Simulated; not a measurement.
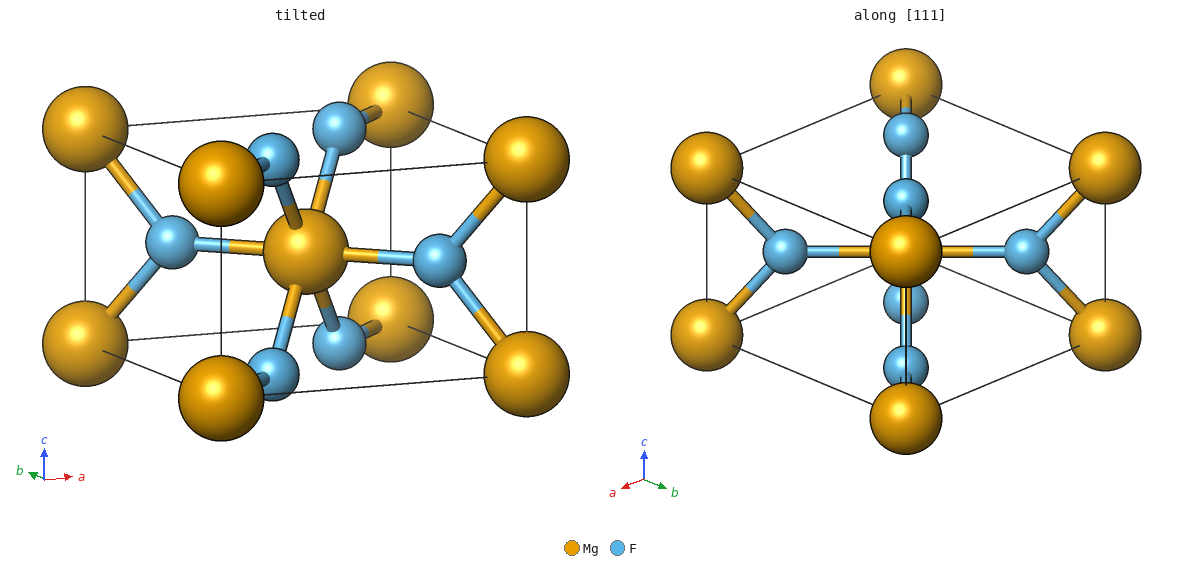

Drawn in the ball-and-stick manner and seen slightly off an axis and along [111]. The frame is the conventional unit cell; atoms at its boundary are shown with their periodic copies. Cell: a = 4.527 Å, b = 4.527 Å, c = 2.954 Å, α = 90.00°, β = 90.00°, γ = 90.00°.

- Its composition is MgF$_{2}$.
- It is primitive tetragonal, space group P4_2/mnm (No. 136).
- In terms of structure types, this is rutile.
- One cell contains 2 Mg, 4 F, 6 atoms in all.
- Mg bonds to six F in a distorted octahedral arrangement at about 1.9 Å. The F atoms are each bonded to three Mg at about 1.9 Å.
- The bonds build a three-dimensional framework.

The structure comes from a structure as deposited in the Crystallography Open Database. The cell was then strained or its atoms displaced on purpose. It was run through an electronic-structure code as a DFT input.

At this level of theory the cell isn't at rest (compressed, at 15 GPa), so its distances can differ from those at equilibrium, the more so the softer the solid.

Cost: the run behind this (6 atoms in its input) took 8.1 s of wall time on 2 threads of Intel Xeon Platinum 8375C (Ice Lake), with a peak memory of 0.6 GiB. The host was shared, so the time is rough. The program was a development build.
